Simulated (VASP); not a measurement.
# Energy of TaN along an even scaling of the cell

System: TaN (Fm-3m, 2 atoms in the cell).
Method: Kohn-Sham DFT of a periodic cell, PBE, VASP PAW PBE potentials, recommended, no spin polarisation (VASP 6.6.1).

The 7 runs differ only in the geometry, by an even scaling of the cell at fixed fractional positions. The structure derives from an entry of the Crystallography Open Database.

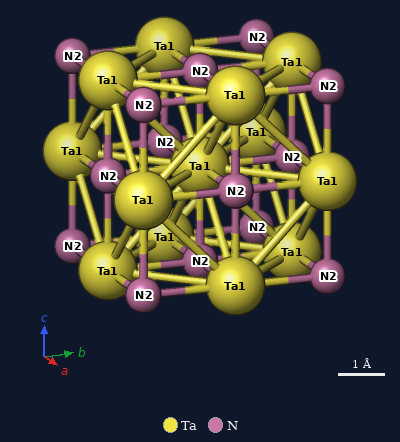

Figure 1. The structure of run 4 (ball-and-stick view of the cell 4 times as large as that of the calculation, set on its symmetry axes, seen slightly off an axis; atoms are numbered from 1 in the order of the input).

**INCAR of run 4**
```
SYSTEM = TaN
PREC = Accurate ; ENCUT = 520
EDIFF = 1E-7 ; ISMEAR = -1
SIGMA = 0.05 ; LREAL = .FALSE.
LASPH = .TRUE. ; NELM = 60
ALGO = Normal ; ISIF = 2
LWAVE = .FALSE. ; LCHARG = .FALSE.
GGA = PE ; NBANDS = 15
```

**KPOINTS of run 4**
```
Automatic mesh
0
G
  10 10 10
  0 0 0
```

**POSCAR of run 4**
```
TaN
1.0
    0.0000000000      2.1790013100      2.1790013100
    2.1790013100      0.0000000000      2.1790013100
    2.1790013100      2.1790013100      0.0000000000
Ta N
1 1
Direct
    0.5000000000      0.5000000000      0.5000000000
    0.0000000000      0.0000000000      0.0000000000
```

Command:
```bash
cat potpaw_PBE.64/Ta_pv/POTCAR potpaw_PBE.64/N/POTCAR > POTCAR
mpirun -np 1 vasp_std > vasp.out
```

Run 6 has the same physical settings and fractional positions; its lattice vectors (Å) are:
```
   0.000000    2.207676    2.207676
   2.207676    0.000000    2.207676
   2.207676    2.207676    0.000000
```

**Results, with one run withheld**

| run | volume per atom (Å³) | free energy per atom, from the lowest run given (meV) | pressure (GPa) |
| --- | --- | --- | --- |
| 1 | 9.725 | 130.35 | 43.50 |
| 2 | 9.932 | 80.80 | 33.14 |
| 3 | 10.139 | 43.95 | 23.81 |
| 4 | 10.346 | 18.53 | 15.42 |
| 5 | 10.553 | 3.40 | 7.87 |
| 6 | 10.760 | ? | ? |
| 7 | 10.967 | 0.00 | −5.06 |

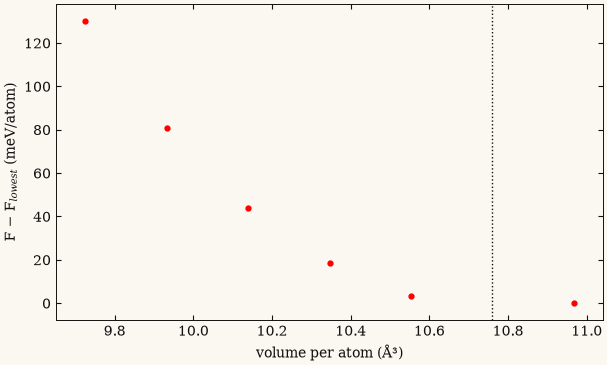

Figure 2. Free energy per atom of the runs given; the dotted line marks run 6.

Fit the runs given and predict run 6.

A cubic polynomial in V^(−2/3) (the Birch–Murnaghan form), fitted to the 6 runs given, misses them by under 0.01 meV per atom. With x = V^(−2/3) − 0.21174 Å⁻², it reads F = 27.369 + 8527.8 x + 6.1062e+05 x² + 6.1805e+05 x³ (meV per atom). At run 6 it gives −2.47 meV per atom, and the run itself gives −2.46. The slope of the fit gives a pressure −dF/dV of 1.20 GPa there, and the run prints 1.07 GPa. The two needn't agree exactly: the fit is approximate, and the printed stress carries an error of its own. The fit has its minimum at 10.799 Å³ per atom, where V d²F/dV² gives 330 GPa: the bulk modulus at this level, since symmetry fixes the shape and the positions.

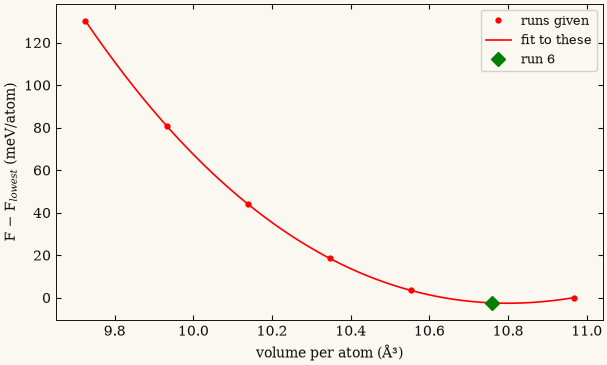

Figure 3. The fit and the withheld run.

**OSZICAR and lines of OUTCAR (run 6)**
```
N       E                     dE             d eps       ncg     rms          rms(c)
DAV:   1     0.863842748474E+02    0.86384E+02   -0.87371E+03  1410   0.112E+03
DAV:   2    -0.222154065129E+02   -0.10860E+03   -0.10219E+03  1725   0.295E+02
DAV:   3    -0.248597850664E+02   -0.26444E+01   -0.26324E+01  1613   0.434E+01
DAV:   4    -0.248699723411E+02   -0.10187E-01   -0.10185E-01  1809   0.286E+00
DAV:   5    -0.248700403283E+02   -0.67987E-04   -0.67984E-04  1662   0.207E-01    0.236E+01
DAV:   6    -0.219430733947E+02    0.29270E+01   -0.55383E+00  1664   0.263E+01    0.969E+00
DAV:   7    -0.218772091338E+02    0.65864E-01   -0.50755E-01  1578   0.599E+00    0.678E+00
DAV:   8    -0.218481713491E+02    0.29038E-01   -0.14559E-01  1627   0.335E+00    0.169E+00
DAV:   9    -0.218419707262E+02    0.62006E-02   -0.16946E-02  1578   0.108E+00    0.300E-01
DAV:  10    -0.218419294752E+02    0.41251E-04   -0.10216E-03  1697   0.329E-01    0.616E-02
DAV:  11    -0.218419043974E+02    0.25078E-04   -0.46171E-05  1536   0.763E-02    0.140E-02
DAV:  12    -0.218419049409E+02   -0.54352E-06   -0.36583E-06  1662   0.187E-02    0.820E-03
DAV:  13    -0.218419045488E+02    0.39215E-06   -0.20407E-07  1575   0.426E-03    0.199E-03
DAV:  14    -0.218419045627E+02   -0.13961E-07   -0.12670E-08   901   0.115E-03
   1 F= -.21841905E+02 E0= -.21838948E+02  d E =-.591398E-02
[... from OUTCAR:]
  free energy    TOTEN  =       -21.84190456 eV
  energy without entropy =      -21.83599059  energy(sigma->0) =      -21.83894758
 E-fermi :   9.4369     XC(G=0): -13.3721     alpha+bet :-15.1684
  free  energy   TOTEN  =       -21.8419045627 eV
  energy  without entropy=      -21.8359905877  energy(sigma->0) =      -21.83894758
```

Notes: Spin–orbit coupling is left out, which matters for Ta.

Wall times with 2 atoms in the input: PBE equation of state (6 runs), 8.5 to 9.1 s each; PBE single point, 9.6 s. They ran on one MPI rank of Intel Xeon Platinum 8488C (Sapphire Rapids). The times give a sense of scale, and aren't a controlled comparison. The hosts were shared with other jobs.
